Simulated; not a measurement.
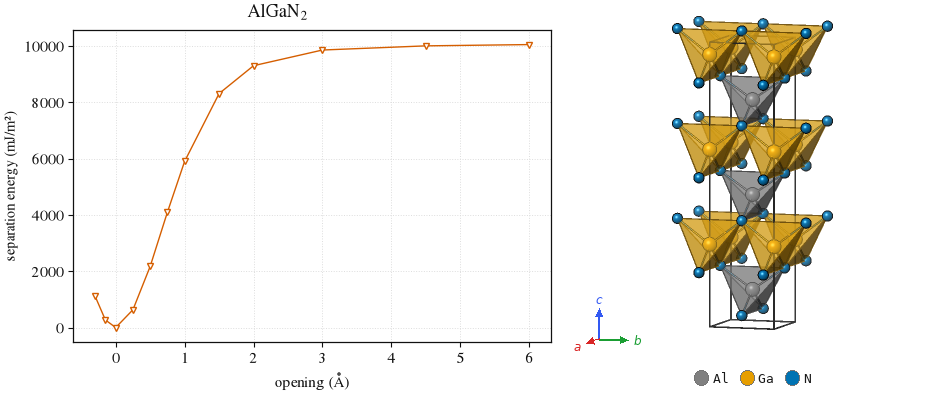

The picture above shows the separation energy against opening for AlGaN₂, space group P-4m2 (No. 115). The cell is drawn beside the plot.

The given structure:
```yaml
crystal:
  lattice:
    - [-3.13853, 0.00000, 0.00000]
    - [0.00000, -3.13853, 0.00000]
    - [0.00000, 0.00000, 13.26707]
  atoms:
    - { symbol: Al, position: [0.50000, 0.50000, 0.12317] }
    - { symbol: Al, position: [0.50000, 0.50000, 0.45650] }
    - { symbol: Al, position: [0.50000, 0.50000, 0.78983] }
    - { symbol: Ga, position: [0.00000, 0.00000, 0.28983] }
    - { symbol: Ga, position: [0.00000, 0.00000, 0.62317] }
    - { symbol: Ga, position: [0.00000, 0.00000, 0.95650] }
    - { symbol: N, position: [0.50000, 0.00000, 0.20286] }
    - { symbol: N, position: [0.50000, 0.00000, 0.53619] }
    - { symbol: N, position: [0.50000, 0.00000, 0.86953] }
    - { symbol: N, position: [0.00000, 0.50000, 0.04347] }
    - { symbol: N, position: [0.00000, 0.50000, 0.37681] }
    - { symbol: N, position: [0.00000, 0.50000, 0.71014] }
```

Computed with an electronic-structure code: rigid opening of a crystal across a plane by lengthening cell vector c along the normal, one cut a cell, unrelaxed, by plane-wave density functional theory with PAW datasets, free energies less that of the undisturbed cell; scalar-relativistic. Level: r2SCAN, no spin polarisation.

| setting | value |
| --- | --- |
| wave cutoff | 500 eV |
| k mesh | 7×7×2 |
| occupations | Gaussian |
| smearing width | 0.05 eV |
| k shift | (0, 0, 0) (mesh steps) |
| start | relaxed |
| height of the cut | 0 (fraction of cell vector c) |

From this curve and the settings, what does the calculation give for the traction and gap on the k mesh at the same points?

The traction goes from −76 GPa at opening −0.30 Å to 0 GPa at 6.00 Å, not monotonically, with a high of 78 GPa at 0.75 Å. The gap on the k mesh is closed at 5 of the 12 points and is largest, 3.369 eV, at 0.00 Å.

| opening (Å) | traction (GPa) | gap on the k mesh (eV) |
| --- | --- | --- |
| −0.30 | −76 | 3.160 |
| −0.15 | −37 | 3.343 |
| 0.00 | 0 | 3.369 |
| 0.25 | 47 | 2.583 |
| 0.50 | 72 | 1.162 |
| 0.75 | 78 | 0.000 |
| 1.00 | 64 | 0.000 |
| 1.50 | 32 | 0.000 |
| 2.00 | 13 | 0.000 |
| 3.00 | 2 | 0.000 |
| 4.50 | 0 | 0.081 |
| 6.00 | 0 | 0.074 |

Limits of the calculation: gap closes along the scan on a mesh chosen for the insulator; no spin polarisation, a magnetic state may lie lower; odd k mesh can miss points on the zone edge.

Cost: 12 of the runs behind this (r2SCAN single point; inputs of 12 atoms) took 12 to 55 s of wall time each (median 23 s), on 2 threads of AMD EPYC 7R32 (Zen 2). Launch command: `dft run input.yaml --threads 2 --pin off --max-ram 5120MiB --backend cpu --events-out ev --progress --plain --runs-dir out`. The hosts were shared, so the times are rough. The program was a development build.
